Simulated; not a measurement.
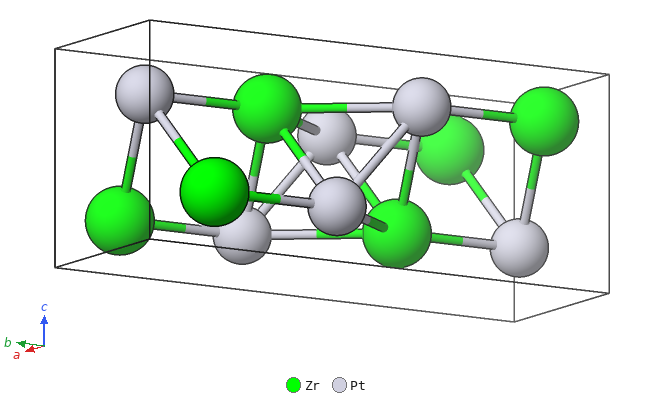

View from a general direction, drawn as a ball-and-stick model. The outline marks the conventional unit cell. Cell: a = 3.433 Å, b = 10.407 Å, c = 4.282 Å, α = 90.00°, β = 90.00°, γ = 90.00°.

Caption:

The formula is ZrPt. Symmetry: Cmcm (No. 63), base-centred orthorhombic lattice. The cell comprises 4 formula units: 4 Zr, 4 Pt. The neighbours of Zr are seven Pt at about 2.8 to 3.0 Å. The Pt atoms are each bonded to seven Zr and two Pt (about 2.8 to 3.0 Å to Zr, 2.9 Å to Pt). Not all metal-metal contacts are counted. The bonds build a three-dimensional framework.

Source of the structure: a structure listed in the Materials Project. Earlier steps of the study may have refined or changed the cell and positions. It went into a calculation with the program.

At this level of theory the cell isn't at rest (stretched, at -8 GPa), so its distances can differ from those at equilibrium, the more so the softer the solid.

Cost: the run behind this (4 atoms in its input) took 8 min (wall time) on one thread of Arm Neoverse V1. The command was `dft run input.yaml --threads 1 --pin off --max-ram 4096MiB --backend cpu --events-out ev --progress --plain --runs-dir out`. The host was shared, so the time is rough. The program was a development build.
